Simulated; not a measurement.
LaFePO

```yaml
crystal:
  lattice:
    - [4.04157, 0.00000, 0.00000]
    - [0.00000, 4.04157, 0.00000]
    - [0.00000, 0.00000, 9.02401]
  atoms:
    - { symbol: La, position: [0.00000, 0.50000, 0.86485] }
    - { symbol: La, position: [0.50000, 0.00000, 0.13515] }
    - { symbol: Fe, position: [0.50000, 0.50000, 0.50000] }
    - { symbol: Fe, position: [0.00000, 0.00000, 0.50000] }
    - { symbol: P, position: [0.00000, 0.50000, 0.33425] }
    - { symbol: P, position: [0.50000, 0.00000, 0.66575] }
    - { symbol: O, position: [0.50000, 0.50000, 0.00000] }
    - { symbol: O, position: [0.00000, 0.00000, 0.00000] }
```

Space group P4/nmm; a structure from a database of computed crystals, not necessarily the ambient phase; not relaxed (largest force 1.7 eV/Å); computed pressure about −10 GPa in this cell; the SCF solution may not be the lowest one; the program warned that another magnetic order may lie lower; spin-polarised.

Computed with Kohn-Sham DFT of a periodic cell, PBEsol, built-in PAW.

**What can the converged valence pseudo-density, electron localisation function and spin density tell about the bonding?**

La–O (2.36 Å): ρ is about 0.52 e/Å³ halfway; the ELF is about 0.30 at the midpoint; no shared electron pair shows on this line.
Fe–P (2.51 Å): ρ is about 0.37 e/Å³ halfway; the ELF peaks at about 0.80 in the valence shell of P, 0.8 Å from its nucleus, and is about 0.50 at the midpoint.
The spin density sits on Fe: +2.7 μB (×2) in one cell of 8 atoms: parallel moments (a ferromagnetic arrangement) in this solution. The cell of the calculation (8 atoms) carries 5.7 μB of net spin moment.

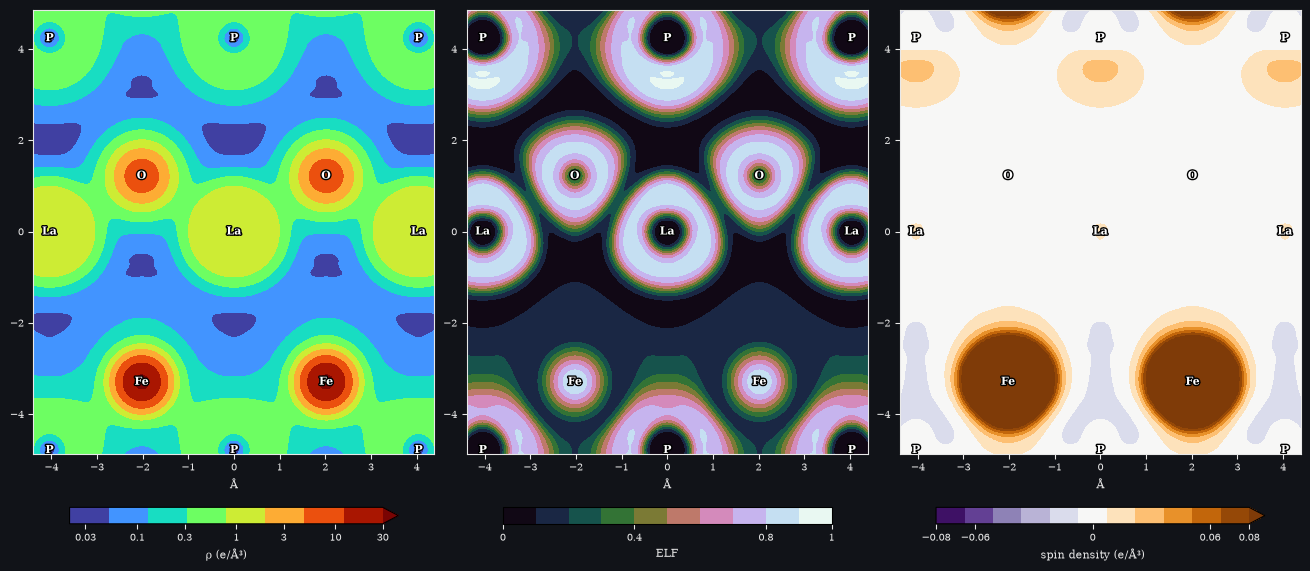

Computed valence pseudo-density, electron localisation function and spin density on the (100) plane of the conventional cell, in this order. 

Core electrons are frozen (PAW), and the valence fields are smoothed inside the atomic spheres.

The PBEsol single point behind this (8 atoms in its input) needed 12 s (wall time) on 4 threads of Intel Xeon Platinum 8259CL (Skylake/Cascade Lake), with a peak memory of 0.76 GiB. Command: `dft run input.yaml --threads 4 --pin off --max-ram 11264MiB --backend cpu --events-out ev --progress --plain --runs-dir out`. The host was shared, so the time is rough. The program was a development build.
